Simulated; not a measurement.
## Energy of PtTe along a strain of the cell

System: PtTe (4 atoms in the cell).
Method: DFT LDA, scalar-relativistic, plane waves, PAW, PAW set soft_1, no spin polarisation.

The 5 runs differ only in the geometry, by a strain of the cell at fixed fractional positions. Against run 3, the strain is εzz = η. The structure derives from an entry of the Crystallography Open Database.

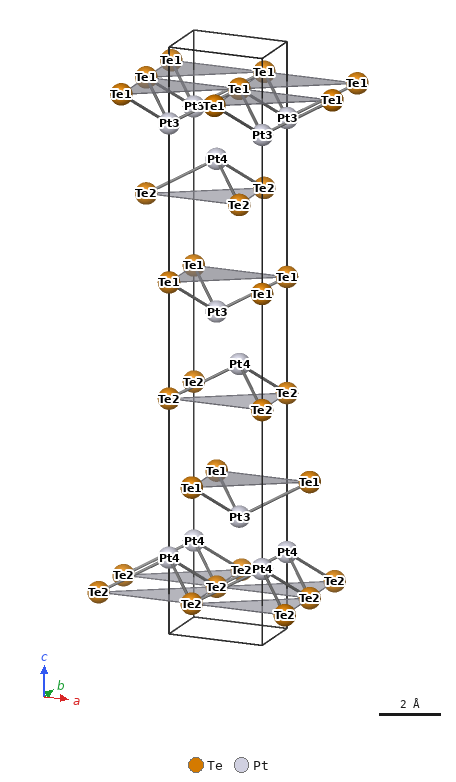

Figure 1. The structure of run 3 (polyhedral view of the cell 3 times as large as that of the calculation, set on its symmetry axes, seen slightly off an axis; polyhedra are completed across the faces of the cell; atoms are numbered from 1 in the order of the input).

## Input of run 3
```yaml
crystal:
  lattice:
    - [2.06585, 1.1927190536, 6.5619220406]
    - [-2.06585, 1.1927190536, 6.5619220406]
    - [0.0, -2.3854381072, 6.5619220406]
  atoms:
    - { symbol: Te, position: [0.5989427129, 0.5989427129, 0.5989427129] }
    - { symbol: Te, position: [0.4010572871, 0.4010572871, 0.4010572871] }
    - { symbol: Pt, position: [0.8699224754, 0.8699224754, 0.8699224754] }
    - { symbol: Pt, position: [0.1300775246, 0.1300775246, 0.1300775246] }
basis:
  ecutwfc: 420
kpoints:
  mp_grid: { grid: [12, 12, 12] }
hamiltonian:
  xc: lda
  pseudopotentials: { kind: paw, paw: { folder: soft_1 } }
scf:
  occupations: { method: gaussian, width: 0.15 }
output:
  forces: true
  stress: true
  eigenvalues: true
```

Command:
```bash
dft run input.yaml --threads 2 --pin off --max-ram 4096MiB --backend cpu --events-out ev --progress --plain --runs-dir out
```

Lattice vectors (Å) and fractional positions of run 3:
```
   2.065850    1.192719    6.561922
  -2.065850    1.192719    6.561922
   0.000000   -2.385438    6.561922
Te  0.598943  0.598943  0.598943
Te  0.401057  0.401057  0.401057
Pt  0.869922  0.869922  0.869922
Pt  0.130078  0.130078  0.130078
```

Run 2 differs from it as follows:
```diff
-    - [2.06585, 1.1927190536, 6.5619220406]
-    - [-2.06585, 1.1927190536, 6.5619220406]
-    - [0.0, -2.3854381072, 6.5619220406]
+    - [2.06585, 1.1927190536, 6.3978666667]
+    - [-2.06585, 1.1927190536, 6.3978666667]
+    - [0.0, -2.3854381072, 6.3978666667]
```

## Results, with one run withheld

```tsv
run	strain parameter η (%)	free energy per atom, from the lowest run given (meV)	pressure (GPa)
1	−4.9999	0.00	−7.93
2	−2.5001	?	?
3	0.0000	38.73	−11.60
4	2.4999	71.62	−13.03
5	5.0002	112.07	−14.24
```

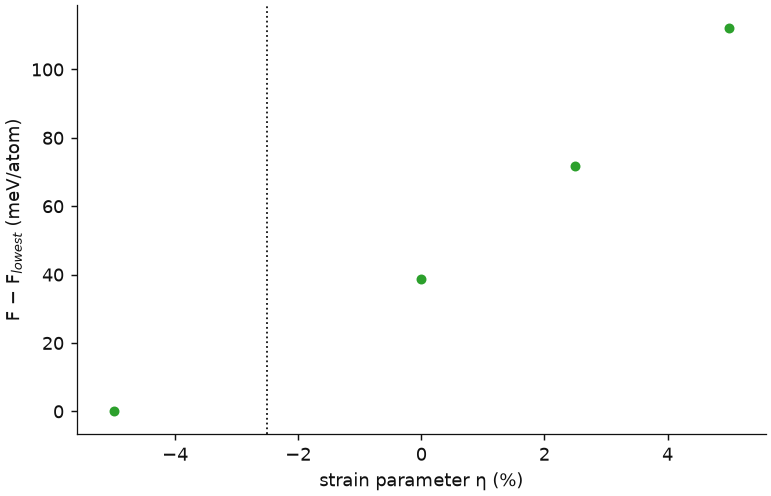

Figure 2. Free energy per atom of the runs given; the dotted line marks run 2.

Estimate the energy of run 2 from the others.

A quadratic polynomial in the coordinate, fitted to the 4 runs given, misses them by at most 0.32 meV per atom. With x = η − 0.6250, it reads F = 46.251 + 12.078 x + 0.68413 x² (meV per atom). At run 2 it gives 15.19 meV per atom, and the run itself gives 14.45. The fit has no minimum inside this range.

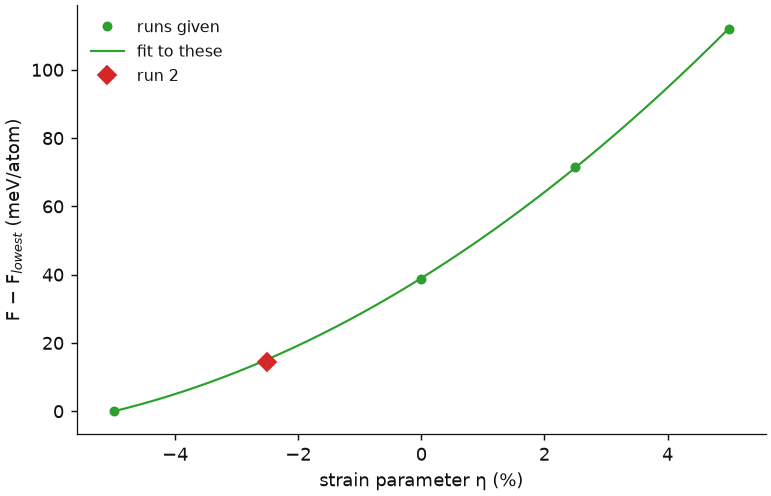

Figure 3. The fit and the withheld run.

## Output, shortened to warnings, some set-up lines, iterations and results (run 2)
```
Warning: [file] the record states the generating functional pbe (its physics header spells it `PBE`), which answers neither for hamiltonian.xc's functional nor for the lda family's — results may be inconsistent (PPs are generated against a specific XC)
Warning: [file] the record states the generating functional pbe (its physics header spells it `PBE`), which answers neither for hamiltonian.xc's functional nor for the lda family's — results may be inconsistent (PPs are generated against a specific XC)
Basis set: ecut = 420 eV, 1815 PW (Γ), FFT grids on a1−a3, a2−a3, a3
Symmetry: 12 space group operations
k-points: 189 of 1728
Initial density: superposition of atomic densities (chi_scale 0.1, normalization cell, long waves kept (reshape's long-wave potential 0.04 eV rms))
[...]
SCF iter   1: F=—  HF=-38149.663205 eV  |F-HF|=—  |Δ(HF+E_count)|=         —  Δρ=7.82e-2  dr2=7.90e0  ethr=3.10e-3  ⟨swp⟩=8.1  Hψ=32997  notcnv=0  defer=1
SCF iter   2: F=—  HF=-38148.478715 eV  |F-HF|=—  |Δ(HF+E_count)|=    1.18e0  Δρ=3.67e-2  dr2=1.81e0  ethr=3.10e-3  ⟨swp⟩=2.0  Hψ=12187  notcnv=0  defer=360
SCF iter   3: F=—  HF=-38148.167353 eV  |F-HF|=—  |Δ(HF+E_count)|=   3.11e-1  Δρ=5.00e-3  dr2=2.54e-2  ethr=2.66e-3  ⟨swp⟩=2.0  Hψ=10478  notcnv=0  defer=362
SCF iter   4: F=—  HF=-38148.166143 eV  |F-HF|=—  |Δ(HF+E_count)|=   1.21e-3  Δρ=5.87e-4  dr2=5.59e-4  ethr=3.74e-5  ⟨swp⟩=2.8  Hψ=15505  notcnv=0  defer=354
SCF iter   5: F=—  HF=-38148.166123 eV  |F-HF|=—  |Δ(HF+E_count)|=   1.99e-5  Δρ=2.00e-4  dr2=1.08e-4  ethr=8.22e-7  ⟨swp⟩=2.3  Hψ=12361  notcnv=0  defer=354
SCF iter   6: F=—  HF=-38148.166107 eV  |F-HF|=—  |Δ(HF+E_count)|=   1.67e-5  Δρ=8.60e-5  dr2=2.14e-5  ethr=1.59e-7  ⟨swp⟩=2.6  Hψ=12301  notcnv=0  defer=354
SCF iter   7: F=—  HF=-38148.166111 eV  |F-HF|=—  |Δ(HF+E_count)|=   3.85e-6  Δρ=3.47e-5  dr2=1.93e-6  ethr=3.14e-8  ⟨swp⟩=2.6  Hψ=11676  notcnv=0  defer=354
SCF iter   8: F=—  HF=-38148.166110 eV  |F-HF|=—  |Δ(HF+E_count)|=   2.18e-7  Δρ=8.94e-6  dr2=1.26e-7  ethr=2.84e-9  ⟨swp⟩=2.4  Hψ=11204  notcnv=0  defer=354
SCF iter   9: F=-38148.166110 eV  HF=-38148.166110 eV  |F-HF|=1.03e-8  |Δ(HF+E_count)|=   1.21e-8  Δρ=3.17e-6  dr2=1.90e-8  ethr=1.47e-10  ⟨swp⟩=11.6  Hψ=34166  notcnv=0
SCF 1 converged in 9 iterations: F = -38148.166110 eV  dr2 = 1.90e-8
SCF converged after 9 iterations
Free energy (F): -38148.166110 eV
Harris-Foulkes:  -38148.166110 eV  (|F-HF|=1.03e-8)
Internal energy: -38148.143631 eV  (E = F + TS)
E sigma→0 (E₀):  -38148.154871 eV
Entropy (-TS):   -0.022479 eV (-5.620 meV/atom)
Fermi energy:    13.302143 eV
--- Per-component energies (eV) ---
  E_band       = -994.842572
  E_kinetic    = 1539.255300
  E_local      = -7617.920836  (includes V_loc(G=0)·N_el)
  E_nonlocal   = 562.582591
  E_hartree    = 3354.788263
  E_xc         = -705.566871
  E_vxc        = -746.711515  (∫ρ·V_xc dr)
  E_paw        = -27449.553418  (= ΣΔE_a)
  E_vpaw       = -1441.632260  (= ΣTr[D̂ρ^β])
  E_aug_tail   = 0.002266  (compensation charges beyond the density's cutoff)
  E_ewald      = -7834.016028
  E_core_change = 2.285101  (= ΣΔE_core)
  E_smearing   = -0.022479  (= −TS)
  E_closure    = 0.000000  (closes the sum)
  Σ components = -38148.166110   (vs F -38148.166110, Δ=0.00e0)
--- Forces (eV/Å), atoms counted from 1 ---
  atom   1  Te    -0.00000000    -0.00000000    -0.71926464
  atom   2  Te     0.00000000     0.00000000     0.71926464
  atom   3  Pt    -0.00000000    -0.00000000    -0.03049745
  atom   4  Pt     0.00000000     0.00000000     0.03049745
  max |Σ_I F_I| component: 2.22e-16 eV/Å
--- Stress (GPa, compression-positive) ---
      -12.285342      -0.000000      -0.000000
       -0.000000     -12.285342      -0.000000
       -0.000000      -0.000000      -5.174141
  P = ⅓ Tr σ = -9.9149 GPa (-99.149 kbar)
```

Warnings of the run: the PAW datasets were made with another functional. Spin–orbit coupling is left out, which matters for Pt.

Timing: 5 timed runs behind this (LDA single point; inputs of 4 atoms) took 37 to 39 s of wall time each (median 37 s), on 2 threads of Arm Neoverse N1. The hosts were shared with other jobs. The program was a development build.
